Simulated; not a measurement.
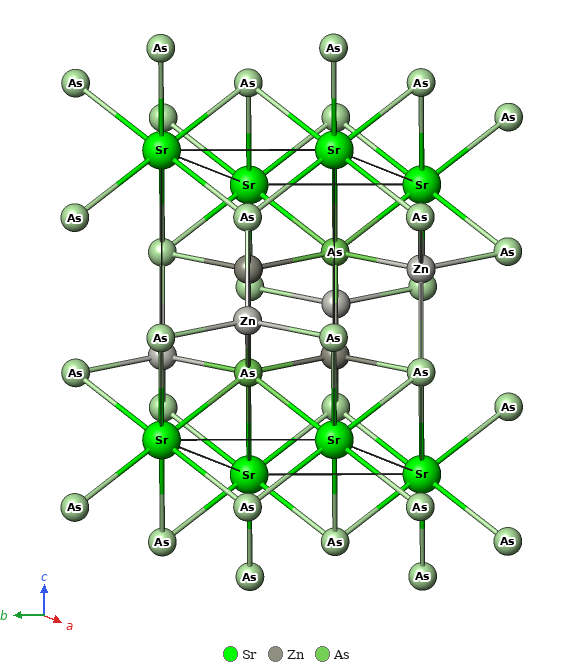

The image is a ball-and-stick drawing of a crystal, viewed from a general direction. The parallelepiped is the conventional unit cell. Atoms just outside the outline that bond to atoms inside are added, in fainter colours.

Cell: a = 4.216 Å, b = 4.216 Å, c = 7.271 Å, α = 90.00°, β = 90.00°, γ = 120.00°.

Question: Formula?

Answer: SrZn₂As₂. The cell holds 1 Sr, 2 Zn, 2 As, counting shared atoms by their share.

Question: State the space group and its number.

Answer: P-3m1 (No. 164), with Sr on 1a, Zn on 2d and As on 2d.

Question: Give the coordination environment of Sr.

Answer: Six As in a distorted octahedral arrangement at about 3.1 Å.

Question: Describe the coordination of As.

Answer: Four Zn and three Sr (about 2.5 to 2.6 Å to Zn, 3.1 Å to Sr).

Question: How far does the bonding extend?

Answer: With all bonds counted the structure is a three-dimensional framework. Leaving out the bonds to Sr, what remains is ZnAs layers parallel to (001).

The initial geometry was a structure listed in the Materials Project. Earlier steps of the study may have refined or changed the cell and positions. It was the input of a calculation with the program.

The PBE single point behind this (5 atoms in its input) took 7.3 s (wall time) on one thread (processor not recorded). The command was `dft run input.yaml --threads 1 --pin off --max-ram 1331MiB --backend cpu --events-out ev --progress --plain --runs-dir out`. The program was a development build.
